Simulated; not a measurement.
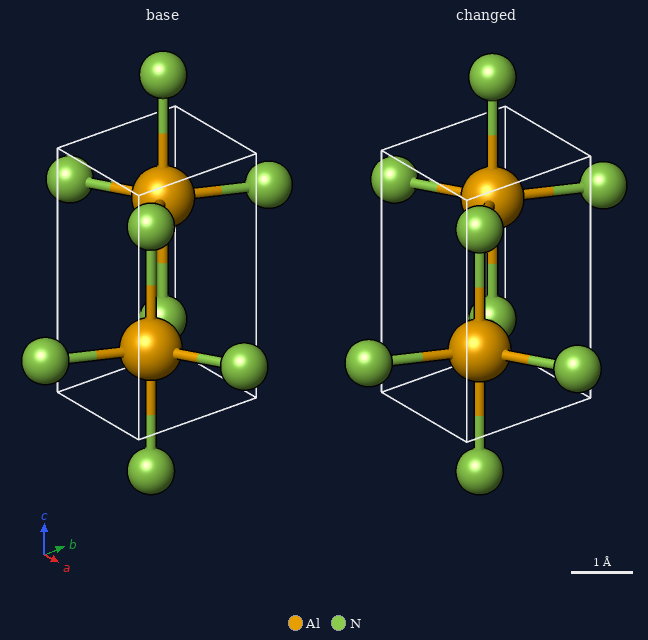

Left: a symmetric starting cell of AlN. Right: the same structure after one change, at the same scale. Style: ball-and-stick. Shown: the cell of the calculation, slightly off an axis.

Computed with DFT PBEsol, scalar-relativistic, plane waves, PAW. Set-up: plane-wave cutoff 420 eV; k-point mesh 9 × 9 × 6; occupations gaussian; smearing width 0.02 eV; no spin polarisation.

Q: What was changed?

A: The cell is strained by −1.0 % along c and +5.0 % across it (volume +9.3 %), the atoms keeping their fractional coordinates. No relaxation follows. The starting cell wasn't computed here and needn't be at equilibrium, so the pressure needn't be due to the change alone.

Q: How do the computed properties respond?

A: Among the bonded contacts that change: Al–N 1.912 → 2.009 Å, Al–N 2.094 → 2.074 Å. The space group stays P6_3/mmc (No. 194). The pressure is −18.7 GPa (not all of it need come from the change, since the unchanged cell can be under pressure at this level too). The principal stresses (compression positive) are −13.5 GPa along c and −21.4 GPa across it. All forces vanish by symmetry.

Timing: the PBEsol single point behind this (4 atoms in its input) took 1.2 s of wall time on one thread (processor not recorded). The program was a development build.
